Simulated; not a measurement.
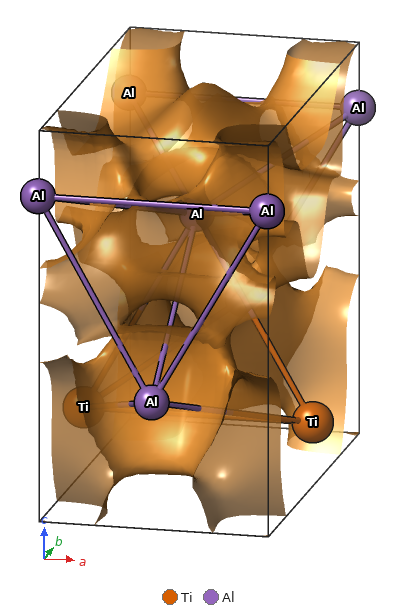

Figure. TiAl3. Isosurface of the electron localisation function at 0.55 (orange), seen slightly off an axis. Only the valence region is drawn (cores and ρ < 0.01 e/Å³ removed). Sticks mark near contacts.

Space group P1; a structure from a database of computed crystals, not necessarily the ambient phase; changed on purpose from its base cell (atoms moved at random by about 0.05 A); not relaxed (largest force 0.5 eV/Å).

All numbers below come from Kohn-Sham DFT of a periodic cell, PBE, built-in PAW.

Q: Where are the electrons localised?

A: At this value the surface marks out one network that runs through the whole crystal, counted in one cell of 4 atoms. Any copies at cell faces, edges or corners count once. Along the contacts the grid gives the following. Ti–Al (2.76 Å): the ELF is about 0.40 at the midpoint. Al–Al (2.79 Å): the ELF peaks at about 0.60 between the atoms.

Q: Metal or insulator at this level of theory?

A: It has no gap at the Fermi level in this calculation.

Run time: the PBE single point behind this (4 atoms in its input) needed 15 s (wall time) on 2 threads of Intel Xeon at 2.5 GHz (Skylake/Cascade Lake), with a peak memory of 0.5 GiB. The host was shared, and the program was a development build.
